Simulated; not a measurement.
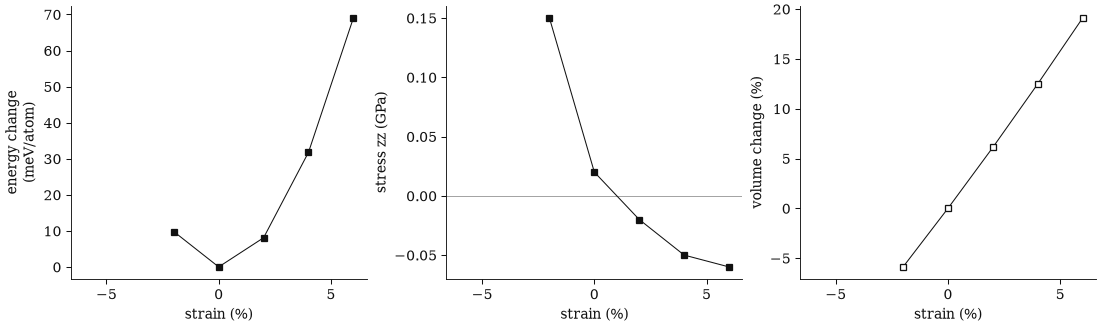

The picture above shows the energy change, stress zz and volume change against strain for HfSeS, space group P3m1 (No. 156).

Structure:
```yaml
crystal:
  lattice:
    - [3.71091, 0.00000, 0.00000]
    - [-1.85546, 3.21375, 0.00000]
    - [0.00000, 0.00000, 6.87934]
  atoms:
    - { symbol: Hf, position: [0.66667, 0.33333, 0.98853] }
    - { symbol: Se, position: [0.00000, 0.00000, 0.22515] }
    - { symbol: S, position: [0.33333, 0.66667, 0.78632] }
```

Calculation: energy, stress and cell of a relaxed crystal along a series of strains, atoms and what the cell freedom names relaxed within the symmetry; stress is positive in compression; plane waves with PAW datasets, Γ-centred k mesh; energies extrapolated to zero smearing. Level: PBE, no spin polarisation.

- wave cutoff: 420 eV
- k mesh: 9×9×4
- occupations: Gaussian
- smearing width: 0.02 eV
- strain kind: isotropic
- cell freedom: cell held, all vectors scaled

The points at strain −6 % and −4 % are left out of the plot. What values does the calculation give there?

| strain (%) | energy change (meV/atom) | stress zz (GPa) | volume change (%) |
| --- | --- | --- | --- |
| −6 | 92.08 | 0.74 | −16.94 |
| −4 | 40.14 | 0.36 | −11.53 |

Limits of the calculation: a crossing between the sampled k points may be missed; narrow smearing for a metal; odd k mesh can miss points on the zone edge; weakly bound, no dispersion correction.

Wall times with 3 atoms in the input: PBE single point, 11 s; PBE relaxation (6 runs), 48 to 78 s each. They ran on one thread (processor not recorded). Launch command: `dft run input.yaml --threads 1 --pin off --max-ram 1331MiB --backend cpu --events-out ev --progress --plain --runs-dir out`. This isn't a like-for-like benchmark. The program was a development build.
